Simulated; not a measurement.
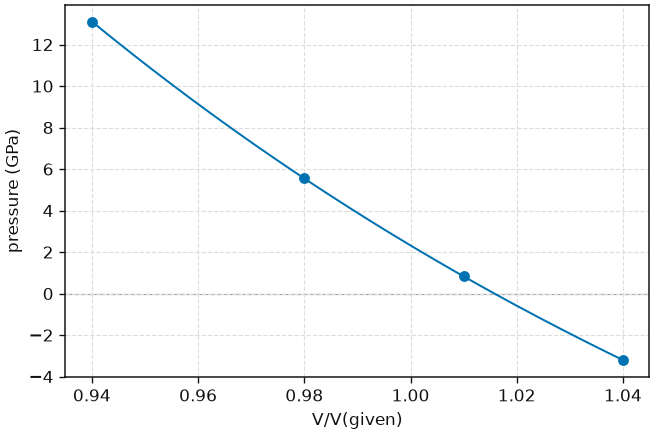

Plotted: pressure against V/V(given) for TiSi₂, space group Fddd (No. 70).

Structure:
```
CELL_PARAMETERS angstrom
0.00000 4.11800 4.26150
2.38650 0.00000 4.26150
2.38650 4.11800 0.00000
ATOMIC_POSITIONS crystal
Ti 0.75000 0.75000 0.75000
Ti 0.50000 0.50000 0.50000
Si 0.08300 0.41700 0.08300
Si 0.41700 0.08300 0.41700
Si 0.16700 0.83300 0.16700
Si 0.83300 0.16700 0.83300
```

How it was computed, with an electronic-structure code: periodic Kohn-Sham DFT of a crystal at fixed atoms, scaled to the stated factor times the given cell; pressure positive in compression. Level: PBE.

| setting | value |
| --- | --- |
| method | frozen-core PAW |
| relativity | scalar |
| k mesh | 8×8×8 |
| occupations | Fermi–Dirac |
| smearing width | 0.08 eV |
| wave cutoff | 420 eV |
| PAW set | soft_2 |

V(given) is 13.96 Å³/atom.

From this curve and the settings, what does the calculation give for the largest field gradient Vzz at the same points?

The largest field gradient Vzz rises from −3.440 1e21 V/m² at V/V(given) 0.94 to −3.396 1e21 V/m² at 1.04.

```json
{"V/V(given)": "0.94", "largest field gradient Vzz (1e21 V/m²)": "-3.440"}
{"V/V(given)": "0.98", "largest field gradient Vzz (1e21 V/m²)": "-3.420"}
{"V/V(given)": "1.01", "largest field gradient Vzz (1e21 V/m²)": "-3.408"}
{"V/V(given)": "1.04", "largest field gradient Vzz (1e21 V/m²)": "-3.396"}
```

Keep in mind: no gap: field gradients move with the k mesh; the atomic fractions, and in a volume scan the shape, are frozen while scaling, which makes layered, chain and framework solids too stiff.

Run times: 4 timed runs behind this (inputs of 6 atoms) took 3.5 to 4.7 s of wall time each, on 2 threads of Intel Xeon 6975P-C (Granite Rapids). Launch command: `dft run input.yaml --threads 2 --pin off --max-ram 6144MiB --backend cpu --events-out ev --progress --plain --runs-dir out`. The hosts were shared, and the program was a development build.
